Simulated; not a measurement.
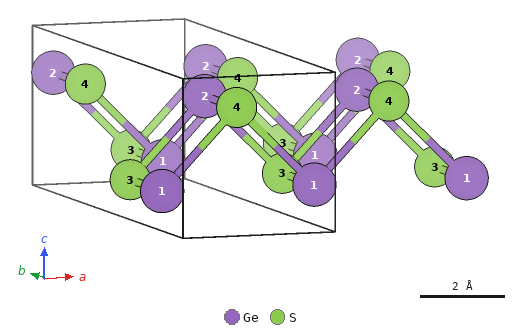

This is solid GeS (set up in Cmcm) in its unrelaxed database cell. Style: ball-and-stick. Shown: the conventional cell (2 times the calculation's cell), repeated 2 × 1 × 1 with one cell outlined, slightly off an axis. Lengths and directions refer to the drawn axes.

These are results of DFT PBE, scalar-relativistic, plane waves, PAW, not measurements. Settings: plane-wave cutoff 420 eV; k-point mesh 10 × 10 × 10; occupations gaussian; smearing width 0.02 eV; no spin polarisation.

Change: The cell is strained by −1.4 % along b, −1.6 % along c, −3.0 % along a (volume −5.9 %) and atoms are displaced by up to 0.04 Å (root mean square over those that move 0.03 Å) relative to the cell: Ge2 0.04 Å along −b, S3 0.01 Å along +b. No relaxation follows.

### What does the calculation give for the changed structure?

Among the bonded contacts that change: Ge–S 2.736 → 2.671 Å, Ge–S 2.351 → 2.293 Å. The space group stays Cmcm (No. 63). It costs 37.5 meV per atom. Pressure: 1.6 GPa before, 7.0 GPa after. The principal stresses (compression positive) are 8.2 GPa along b, 6.8 GPa along a, 5.9 GPa along c. The largest forces, 0.84 eV/Å, act on Ge1 and Ge2; on Ge1 it points along −b. The forces point partly back along the displacements (cosine −0.49).

The changed structure in the same view:

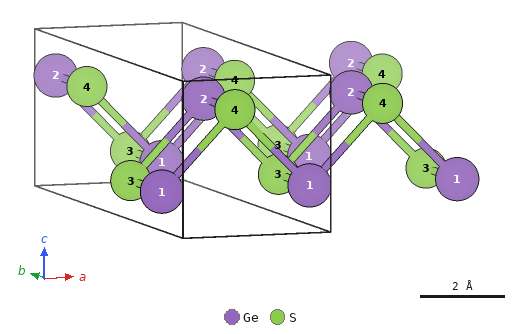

Two timed runs behind this (PBE single point; inputs of 4 atoms) took 25 s of wall time each, on one thread (processor not recorded). The program was a development build.
